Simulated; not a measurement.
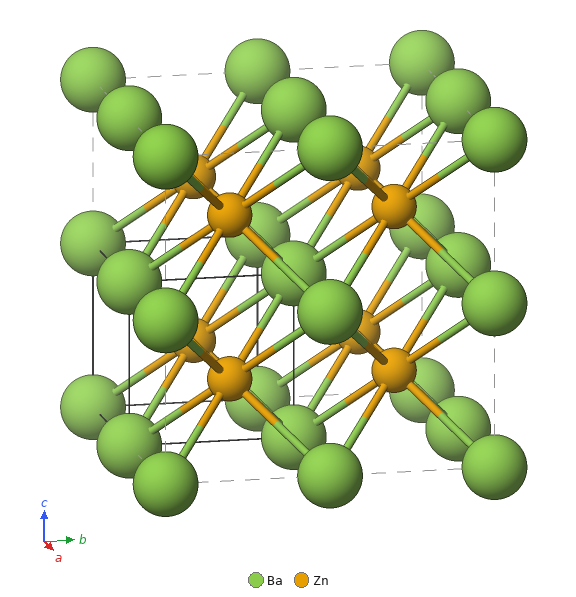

The structure above is drawn in ball-and-stick style and viewed slightly off an axis. The drawing covers 2×2×2 cells, and the solid lines enclose one conventional unit cell.

BaZn, space group Pm-3m (No. 221), a = 3.99 Å, b = 3.99 Å, c = 3.99 Å, α = 90.00°, β = 90.00°, γ = 90.00°.

Method used: DFT PBEsol, scalar-relativistic, plane waves, PAW. It ran with a basis cut at 420 eV, a 10×10×10 grid in reciprocal space, Gaussian smearing of 0.1 eV, no spin polarisation.

Classify it as metallic or gapped, with the value.

Answer. No gap: in this calculation bands cross the Fermi level.

What is the computed pressure?

Answer. The computed pressure is 0.0 GPa, close to zero.

The cell started as a structure listed in the Materials Project. Earlier steps of the study may have refined or changed the cell and positions. An electronic-structure calculation with the program was run on it.

Cost: a run of the PBEsol single point behind this (2 atoms in its input) took 3.4 s (wall time) on one thread (processor not recorded). The program was a development build.
